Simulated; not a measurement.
Geometry relaxation of Zn₁₇GaO₁₈ (charge +1) (part 2 of 2)

The same run, continued: Zn₁₇GaO₁₈ (defect cell, 36 atoms in the cell, total charge +1); DFT PBE, scalar-relativistic, plane waves, PAW, no spin polarisation; cutoff 420 eV, 2×2×2 k-mesh, Gaussian smearing of 0.02 eV. The structure derives from a Materials Project entry. It belongs to a series of runs on one base structure; here: Ga_Zn, charge +1, atoms relaxed at the host's cell.

Output, continued
```
  k-point 0: bands = ["-11.2605", "-10.9233", "-10.9120", "-10.9120", "-10.6943", "-10.4947", "-10.4947", "-10.4533", "-10.3999", "-10.3648", "-10.3648", "-10.2709", "-10.2709", "-10.2434", "-10.2000", "-10.1812", "-10.1812", "-10.1684", "-6.6129", "-6.6129", "-6.4719", "-6.4719", "-6.4712", "0.2491", "0.9275", "0.9560", "0.9560", "1.0008", "1.0008", "1.0297", "1.0506", "1.0506", "1.1412", "1.2345", "1.2922", "1.2922", "1.3224", "1.3224", "1.3352", "1.3504",
      "1.3504", "1.4026", "1.4237", "1.4237", "1.4483", "1.4596", "1.5033", "1.5033", "1.5548", "1.5548", "1.5788", "1.5874", "1.5874", "1.5997", "1.6356", "1.6356", "1.6715", "1.6715", "1.6766", "1.6928", "1.6928", "1.7034", "1.7765", "1.7765", "1.7946", "1.8331", "1.8400", "1.8400", "1.9337", "1.9388", "1.9388", "2.0324", "2.0324", "2.0514", "2.1369", "2.1369", "2.1857", "2.2976", "2.2976", "2.3305",
      "2.3389", "2.3389", "2.3795", "2.3898", "2.3898", "2.4213", "2.4213", "2.4262", "2.4275", "2.4527", "2.4527", "2.4866", "2.4866", "2.4955", "2.5158", "2.5158", "2.5569", "2.5569", "2.5715", "2.5715", "2.5755", "2.5957", "2.6306", "2.6306", "2.6402", "2.7067", "2.7067", "2.7179", "2.8285", "3.0042", "3.0042", "3.1150", "3.1492", "3.1492", "3.2673", "3.3322", "3.3524", "3.3524", "3.5664", "3.5762",
      "3.5762", "3.6297", "3.6379", "3.6379", "3.8281", "3.8497", "3.8497", "4.3664", "4.3664", "4.4465", "4.6996", "4.6999", "4.6999", "4.8920", "4.8920", "5.0035", "5.0429", "5.0429", "5.1301", "5.2105", "5.2105", "5.3054", "5.3654", "5.3654", "5.4530", "5.5252", "5.6394", "5.6394", "5.7021", "5.7021", "5.7043", "5.7592", "5.9682", "5.9682", "5.9805", "6.0379", "6.0379", "6.1681", "6.1681", "6.1709",
      "6.6208", "6.6208", "8.5751", "10.8007", "10.9137", "10.9137", "11.2586", "11.5564", "11.5587", "11.5587", "12.2842", "12.3404", "12.3404", "13.8044", "13.8588", "13.8588", "14.0854", "14.2269", "14.3114", "14.3114", "14.4706", "14.4706", "14.5998", "14.7324", "14.7324", "14.8128", "14.8128", "15.1887", "15.3472", "15.3472", "15.3521", "15.4333", "15.4612", "15.4612", "15.5249", "15.5643", "15.5643", "16.1317"]
  k-point 1: bands = ["-11.2462", "-10.9479", "-10.9144", "-10.9034", "-10.6826", "-10.5479", "-10.5011", "-10.4647", "-10.3821", "-10.3369", "-10.3289", "-10.2708", "-10.2668", "-10.2396", "-10.2353", "-10.1969", "-10.1687", "-10.1549", "-6.6129", "-6.6129", "-6.4718", "-6.4715", "-6.4712", "0.2592", "0.9973", "1.0340", "1.0348", "1.0452", "1.0724", "1.0796", "1.1048", "1.1272", "1.1441", "1.1449", "1.1929", "1.1992", "1.2182", "1.2791", "1.3374", "1.3602",
      "1.3746", "1.3891", "1.4180", "1.4223", "1.4313", "1.4668", "1.4741", "1.4823", "1.5119", "1.5166", "1.5311", "1.5326", "1.5730", "1.5845", "1.6010", "1.6197", "1.6229", "1.6512", "1.6839", "1.6898", "1.7023", "1.7243", "1.7429", "1.7712", "1.7916", "1.8081", "1.8272", "1.8345", "1.8502", "1.8865", "1.9355", "1.9844", "1.9965", "2.0236", "2.1100", "2.1247", "2.2420", "2.2864", "2.3217", "2.3298",
      "2.3525", "2.3647", "2.3796", "2.4020", "2.4147", "2.4299", "2.4304", "2.4417", "2.4538", "2.4705", "2.4854", "2.4949", "2.4966", "2.5092", "2.5244", "2.5250", "2.5499", "2.5619", "2.5765", "2.5776", "2.6102", "2.6253", "2.6555", "2.6584", "2.6636", "2.6920", "2.7055", "2.7685", "2.7747", "2.8880", "2.9913", "3.0154", "3.1286", "3.1764", "3.1765", "3.2909", "3.3110", "3.3904", "3.4906", "3.5591",
      "3.5623", "3.7601", "3.9481", "3.9793", "4.1692", "4.2647", "4.2952", "4.3429", "4.4927", "4.5091", "4.5186", "4.6007", "4.6141", "4.6938", "4.7677", "4.8864", "4.9754", "4.9815", "5.0971", "5.1245", "5.1781", "5.2923", "5.3763", "5.4740", "5.4741", "5.5472", "5.5646", "5.5871", "5.6130", "5.6742", "5.6945", "5.7246", "5.7717", "5.9302", "5.9326", "5.9805", "5.9944", "6.0369", "6.1043", "6.2337",
      "6.4652", "6.5359", "8.9840", "10.3258", "10.7263", "10.7945", "11.2783", "12.0613", "12.3673", "12.3967", "12.5727", "12.6815", "12.7139", "13.1157", "13.1216", "13.1370", "13.1659", "13.2071", "14.2047", "14.2471", "14.5279", "14.6040", "14.6408", "14.7881", "14.8852", "14.9775", "15.0413", "15.0478", "15.1764", "15.2560", "15.2652", "15.3294", "15.3517", "15.9664", "16.1076", "16.1737", "16.5468", "16.6975"]
--- Relaxed structure (3 steps of the walk, 3 accepted, 0 SCFs on fresh bases) ---
  F+E_penalty+E_count = -70436.19865157 eV   max|allowed force component| = 4.061e-3 eV/Å
  atoms:
    - { symbol: Ga, position: [0.3889454864203422, 0.05561215308700891, 0.05561215308700891] }
    - { symbol: Zn, position: [0.0518784554666734, 0.38955854347380914, 0.056204303117891125] }
    - { symbol: Zn, position: [0.3895376364512243, 0.7185451221333402, 0.3895585434738092] }
    - { symbol: Zn, position: [0.3895376364512243, 0.3895585434738092, 0.7185451221333401] }
    - { symbol: Zn, position: [0.05187845546667341, 0.05620430311789108, 0.38955854347380914] }
    - { symbol: Zn, position: [0.7228918768071426, 0.7185451221333401, 0.05620430311789115] }
    - { symbol: Zn, position: [0.7223507626326949, 0.38901742929936156, 0.3890174292993617] }
    - { symbol: Zn, position: [0.05394012013677418, 0.7206067868034409, 0.720606786803441] }
    - { symbol: Zn, position: [0.7228918768071425, 0.0562043031178911, 0.7185451221333401] }
    - { symbol: Zn, position: [0.44596798205095994, 0.445407183955562, 0.11263464871762674] }
    - { symbol: Zn, position: [0.10983842157768517, 0.7765050882443519, 0.11344781283737163] }
    - { symbol: Zn, position: [0.4459679820509599, 0.11263464871762668, 0.445407183955562] }
    - { symbol: Zn, position: [0.44678114617070497, 0.776505088244352, 0.776505088244352] }
    - { symbol: Zn, position: [0.11013116190693589, 0.4441496928867761, 0.4441496928867761] }
    - { symbol: Zn, position: [0.7787405172888953, 0.11263464871762674, 0.11263464871762671] }
    - { symbol: Zn, position: [0.7774830262201095, 0.7767978285736027, 0.4441496928867762] }
    - { symbol: Zn, position: [0.10983842157768517, 0.11344781283737165, 0.776505088244352] }
    - { symbol: Zn, position: [0.7774830262201095, 0.4441496928867761, 0.7767978285736027] }
    - { symbol: O, position: [0.26923218171346525, 0.9358988483801322, 0.9358988483801322] }
    - { symbol: O, position: [0.9287539673620261, 0.2616321725419869, 0.9292503374567519] }
    - { symbol: O, position: [0.26258367079008527, 0.5954206340286926, 0.2616321725419871] }
    - { symbol: O, position: [0.26258367079008527, 0.2616321725419871, 0.5954206340286927] }
    - { symbol: O, position: [0.9287539673620262, 0.9292503374567522, 0.26163217254198734] }
    - { symbol: O, position: [0.5949655058753205, 0.5954206340286925, 0.929250337456752] }
    - { symbol: O, position: [0.5953057231577026, 0.2619723898243691, 0.26197238982436916] }
    - { symbol: O, position: [0.9285942440831969, 0.5952609107498636, 0.5952609107498636] }
    - { symbol: O, position: [0.5949655058753205, 0.929250337456752, 0.5954206340286928] }
    - { symbol: O, position: [0.32119975892175134, 0.3047768483685026, 0.987866425588418] }
    - { symbol: O, position: [0.9858753346978935, 0.6525420013645601, 0.984296221937106] }
    - { symbol: O, position: [0.3211997589217513, 0.9878664255884181, 0.30477684836850255] }
    - { symbol: O, position: [0.31762955527043896, 0.65254200136456, 0.6525420013645601] }
    - { symbol: O, position: [0.9849925361647995, 0.31738422213856865, 0.31738422213856876] }
    - { symbol: O, position: [0.6381101817018358, 0.9878664255884181, 0.9878664255884181] }
    - { symbol: O, position: [0.6507175554719021, 0.6516592028314661, 0.31738422213856887] }
    - { symbol: O, position: [0.9858753346978933, 0.9842962219371058, 0.6525420013645601] }
    - { symbol: O, position: [0.650717555471902, 0.31738422213856876, 0.651659202831466] }
```

Trajectory as extended XYZ (Å, eV, eV/Å), 3 frames, from step=1 to step=3
```
36
Lattice="-0.0000 -5.6801 -5.2932 -4.9191 2.8400 -5.2932 4.9191 2.8400 -5.2932" Properties=species:S:1:pos:R:3:forces:R:3 step=1 energy=-70436.19669
Ga    0.0000   -1.8934   -2.6469    0.0000   0.0000  -0.0057
Zn   -1.6404    0.9681   -2.6353    0.0141   0.0459   0.0128
Zn   -1.6208    0.9365   -7.9284    0.0327  -0.0352   0.0128
Zn    1.6208    0.9365   -7.9284   -0.0327  -0.0352   0.0128
Zn    1.6404    0.9681   -2.6353   -0.0141   0.0459   0.0128
Zn   -3.2612   -1.9046   -7.9284    0.0468  -0.0107   0.0128
Zn    0.0000   -1.8934   -7.9413    0.0000   0.0000  -0.0125
Zn    0.0000    3.7867   -7.9154    0.0000   0.0000   0.0247
Zn    3.2612   -1.9046   -7.9284   -0.0468  -0.0107   0.0128
Zn   -1.6371   -0.9482   -5.3120    0.0043  -0.0025  -0.0569
Zn   -3.2629    1.9029   -5.2906    0.0385   0.0223  -0.0069
Zn    1.6371   -0.9482   -5.3120   -0.0043  -0.0025  -0.0569
Zn    0.0000    1.8743  -10.5837    0.0000  -0.0445  -0.0069
Zn    0.0000    1.8968   -5.2842    0.0000   0.0193   0.0001
Zn    0.0000   -3.7837   -5.3120    0.0000   0.0050  -0.0569
Zn   -1.6367   -0.9484  -10.5774    0.0167  -0.0096   0.0001
Zn    3.2629    1.9029   -5.2906   -0.0385   0.0223  -0.0069
Zn    1.6367   -0.9484  -10.5774   -0.0167  -0.0096   0.0001
O     0.0000    3.7867  -11.3289    0.0000   0.0000  -0.0756
O     3.2825   -1.8919  -11.2202    0.0270  -0.0299   0.0044
O    -1.6400    0.9432   -5.9270   -0.0394  -0.0085   0.0044
O     1.6400    0.9432   -5.9270    0.0394  -0.0085   0.0044
O    -3.2825   -1.8919  -11.2202   -0.0270  -0.0299   0.0044
O     1.6425    0.9487  -11.2202   -0.0124   0.0384   0.0044
O     0.0000   -1.8934   -5.9276    0.0000   0.0000   0.0548
O     0.0000   -1.8934  -11.2158    0.0000   0.0000  -0.0210
O    -1.6425    0.9487  -11.2202    0.0124   0.0384   0.0044
O     3.3579    1.8481   -8.5452    0.0657  -0.0379   0.0395
O     1.6333   -0.9504  -13.8816   -0.0180  -0.0104  -0.0057
O    -3.3579    1.8481   -8.5452   -0.0657  -0.0379   0.0395
O     0.0000    1.9008   -8.5884    0.0000   0.0208  -0.0057
O     0.0000   -3.7909   -8.5735    0.0000  -0.0347   0.0074
O     0.0000    1.9840  -13.8384    0.0000   0.0759   0.0395
O    -1.6433   -0.9446   -8.5735   -0.0300   0.0173   0.0074
O    -1.6333   -0.9504  -13.8816    0.0180  -0.0104  -0.0057
O     1.6433   -0.9446   -8.5735    0.0300   0.0173   0.0074
36
Lattice="-0.0000 -5.6801 -5.2932 -4.9191 2.8400 -5.2932 4.9191 2.8400 -5.2932" Properties=species:S:1:pos:R:3:forces:R:3 step=2 energy=-70436.19802
Ga    0.0000   -1.8934   -2.6476    0.0000   0.0000  -0.0038
Zn   -1.6402    0.9696   -2.6347    0.0086   0.0252   0.0058
Zn   -1.6196    0.9357   -7.9279    0.0175  -0.0200   0.0058
Zn    1.6196    0.9357   -7.9279   -0.0175  -0.0200   0.0058
Zn    1.6402    0.9696   -2.6347   -0.0086   0.0252   0.0058
Zn   -3.2598   -1.9053   -7.9279    0.0261  -0.0052   0.0058
Zn    0.0000   -1.8934   -7.9412    0.0000   0.0000  -0.0117
Zn    0.0000    3.7867   -7.9146    0.0000   0.0000   0.0119
Zn    3.2598   -1.9053   -7.9279   -0.0261  -0.0052   0.0058
Zn   -1.6370   -0.9482   -5.3130    0.0018  -0.0010  -0.0333
Zn   -3.2625    1.9031   -5.2910    0.0219   0.0126  -0.0079
Zn    1.6370   -0.9482   -5.3130   -0.0018  -0.0010  -0.0333
Zn    0.0000    1.8738  -10.5842    0.0000  -0.0253  -0.0079
Zn    0.0000    1.8970   -5.2846    0.0000   0.0112   0.0010
Zn    0.0000   -3.7836   -5.3130    0.0000   0.0020  -0.0333
Zn   -1.6366   -0.9485  -10.5778    0.0097  -0.0056   0.0010
Zn    3.2625    1.9031   -5.2910   -0.0219   0.0126  -0.0079
Zn    1.6366   -0.9485  -10.5778   -0.0097  -0.0056   0.0010
O     0.0000    3.7867  -11.3311    0.0000   0.0000  -0.0371
O     3.2832   -1.8926  -11.2199    0.0155  -0.0164   0.0034
O    -1.6409    0.9430   -5.9267   -0.0220  -0.0052   0.0034
O     1.6409    0.9430   -5.9267    0.0220  -0.0052   0.0034
O    -3.2832   -1.8926  -11.2199   -0.0155  -0.0164   0.0034
O     1.6423    0.9496  -11.2199   -0.0065   0.0216   0.0034
O     0.0000   -1.8934   -5.9262    0.0000   0.0000   0.0332
O     0.0000   -1.8934  -11.2162    0.0000   0.0000  -0.0120
O    -1.6423    0.9496  -11.2199    0.0065   0.0216   0.0034
O     3.3587    1.8476   -8.5440    0.0386  -0.0223   0.0228
O     1.6325   -0.9508  -13.8820   -0.0091  -0.0052  -0.0007
O    -3.3587    1.8476   -8.5440   -0.0386  -0.0223   0.0228
O     0.0000    1.9017   -8.5889    0.0000   0.0105  -0.0007
O     0.0000   -3.7913   -8.5737    0.0000  -0.0195   0.0059
O     0.0000    1.9849  -13.8372    0.0000   0.0446   0.0228
O    -1.6437   -0.9444   -8.5737   -0.0169   0.0098   0.0059
O    -1.6325   -0.9508  -13.8820    0.0091  -0.0052  -0.0007
O     1.6437   -0.9444   -8.5737    0.0169   0.0098   0.0059
36
Lattice="-0.0000 -5.6801 -5.2932 -4.9191 2.8400 -5.2932 4.9191 2.8400 -5.2932" Properties=species:S:1:pos:R:3:forces:R:3 step=3 energy=-70436.19865
Ga    0.0000   -1.8934   -2.6475    0.0000   0.0000  -0.0034
Zn   -1.6398    0.9713   -2.6341   -0.0018  -0.0005  -0.0018
Zn   -1.6183    0.9345   -7.9273    0.0004   0.0018  -0.0018
Zn    1.6183    0.9345   -7.9273   -0.0004   0.0018  -0.0018
Zn    1.6398    0.9713   -2.6341    0.0018  -0.0005  -0.0018
Zn   -3.2581   -1.9058   -7.9273   -0.0014  -0.0013  -0.0018
Zn    0.0000   -1.8934   -7.9418    0.0000   0.0000  -0.0031
Zn    0.0000    3.7867   -7.9141    0.0000   0.0000  -0.0040
Zn    3.2581   -1.9058   -7.9273    0.0014  -0.0013  -0.0018
Zn   -1.6369   -0.9483   -5.3144    0.0007  -0.0004  -0.0021
Zn   -3.2616    1.9036   -5.2921    0.0009   0.0005  -0.0028
Zn    1.6369   -0.9483   -5.3144   -0.0007  -0.0004  -0.0021
Zn    0.0000    1.8729  -10.5853    0.0000  -0.0011  -0.0028
Zn    0.0000    1.8972   -5.2849    0.0000   0.0007  -0.0005
Zn    0.0000   -3.7835   -5.3144    0.0000   0.0008  -0.0021
Zn   -1.6363   -0.9486  -10.5780    0.0006  -0.0004  -0.0005
Zn    3.2616    1.9036   -5.2921   -0.0009   0.0005  -0.0028
Zn    1.6363   -0.9486  -10.5780   -0.0006  -0.0004  -0.0005
O     0.0000    3.7867  -11.3329    0.0000   0.0000   0.0041
O     3.2841   -1.8932  -11.2196    0.0005  -0.0001   0.0019
O    -1.6419    0.9426   -5.9264   -0.0004  -0.0004   0.0019
O     1.6419    0.9426   -5.9264    0.0004  -0.0004   0.0019
O    -3.2841   -1.8932  -11.2196   -0.0005  -0.0001   0.0019
O     1.6421    0.9507  -11.2196    0.0001   0.0005   0.0019
O     0.0000   -1.8934   -5.9244    0.0000   0.0000   0.0022
O     0.0000   -1.8934  -11.2169    0.0000   0.0000   0.0011
O    -1.6421    0.9507  -11.2196   -0.0001   0.0005   0.0019
O     3.3602    1.8467   -8.5424    0.0002  -0.0001   0.0022
O     1.6319   -0.9512  -13.8825    0.0003   0.0002   0.0030
O    -3.3602    1.8467   -8.5424   -0.0002  -0.0001   0.0022
O     0.0000    1.9023   -8.5893    0.0000  -0.0004   0.0030
O     0.0000   -3.7921   -8.5737    0.0000   0.0008   0.0010
O     0.0000    1.9866  -13.8355    0.0000   0.0002   0.0022
O    -1.6443   -0.9440   -8.5737    0.0007  -0.0004   0.0010
O    -1.6319   -0.9512  -13.8825   -0.0003   0.0002   0.0030
O     1.6443   -0.9440   -8.5737   -0.0007  -0.0004   0.0010
```

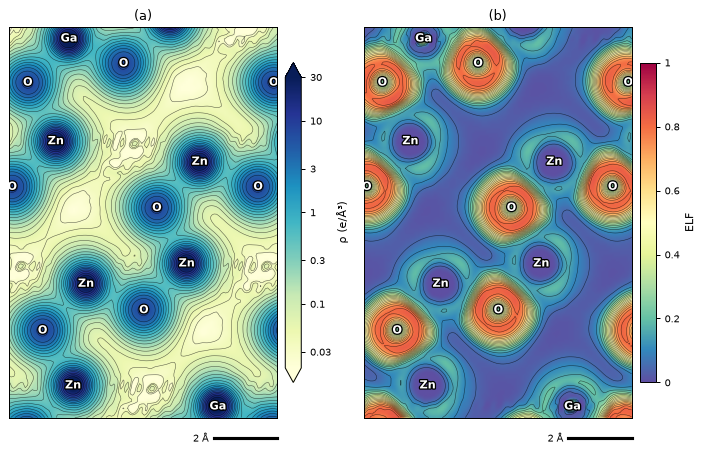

Figure 1. (a) valence electron density; (b) electron localisation function on the (011̄) plane of the calculation cell. Ga–O (1.90 Å): ρ is about 0.75 e/Å³ halfway; the ELF is about 0.40 at the midpoint. Zn–O (1.99 Å): the density is about 0.58 e/Å³ at the midpoint; the ELF is about 0.25 at the midpoint. Zn–O (2.05 Å): ρ at the midpoint is about 0.5 e/Å³; the ELF is about 0.20 at the midpoint. The density dies away to nearly zero in the voids. The plotted fields are those of the smooth pseudo-waves, so they aren't physical inside the PAW spheres.

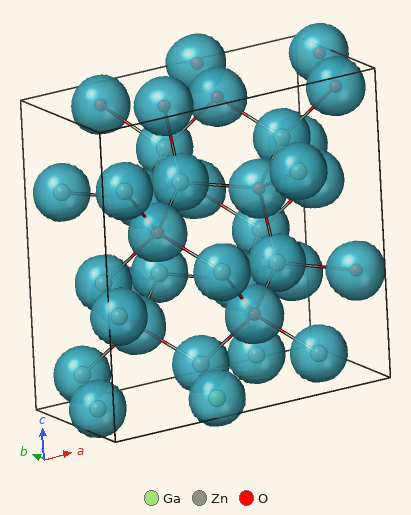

Figure 2. Isosurface of the valence charge density (pseudo) at 1 e/Å³ (cyan), seen slightly off an axis. Sticks mark near contacts. The outline is the calculation cell. At this value the density breaks into separate islands; it holds about 70 % of the electrons treated as valence (semicore included). It is pinched off along the Ga–O (1.90 Å), Zn–O (1.99 Å) and Zn–O (2.05 Å) contacts. On the grid the lowest density along these lines, outside the cores, is 0.73 e/Å³ (Ga–O, 1.90 Å), 0.58 e/Å³ (Zn–O, 1.99 Å) and 0.49 e/Å³ (Zn–O, 2.05 Å).

Time and hardware: the PBE relaxation behind this (36 atoms in its input) took 22 s of wall time on 8 threads of Arm Neoverse V1, with a peak memory of 1.3 GiB. The command was `dft run input.yaml --threads 8 --pin off --max-ram 16384MiB --backend cpu --events-out ev --progress --plain --runs-dir out`. The machine was shared, and the program was a development build.
